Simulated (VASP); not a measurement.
System BaTiO₃ (space group R3m, No. 160); source of the atomic positions: an entry of the Crystallography Open Database, as set up for an electronic-structure calculation.

```
CELL_PARAMETERS angstrom
5.65473 0.00000 0.00000
-2.82737 4.89714 0.00000
0.00000 0.00000 6.95518
ATOMIC_POSITIONS crystal
Ba 0.00000 0.00000 0.00000
Ti 0.33333 0.66667 0.15117
O 0.49703 0.50297 0.01157
O 0.00593 0.50297 0.01157
O 0.49703 0.99407 0.01157
Ba 0.66667 0.33333 0.33333
Ti 0.00000 0.00000 0.48450
O 0.16370 0.83630 0.34490
O 0.67260 0.83630 0.34490
O 0.16370 0.32740 0.34490
Ba 0.33333 0.66667 0.66667
Ti 0.66667 0.33333 0.81783
O 0.83037 0.16963 0.67823
O 0.33927 0.16963 0.67823
O 0.83037 0.66073 0.67823
```

Describe how the polyhedra about Ti are linked (bonds: O–Ti below 2.4 Å).

Ti: TiO6 octahedron, sharing corners with six neighbours.

They form a three-dimensional framework of corner-sharing octahedra.

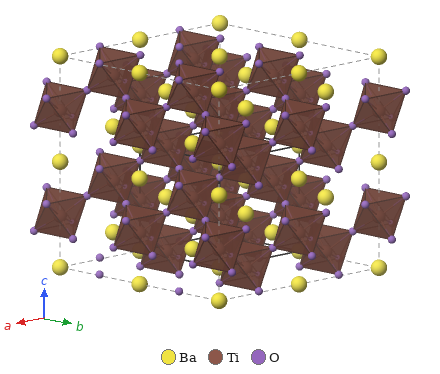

Polyhedra are drawn about Ti (bonds: O–Ti below 2.4 Å); other atoms are plain spheres.

Cost: the PBE single point behind this (5 atoms in its input) took 1.8 min on one MPI rank of Intel Xeon Platinum 8375C (Ice Lake). Launch command: `mpirun -np 1 vasp_std > vasp.out`. The host was shared, so the time is rough.
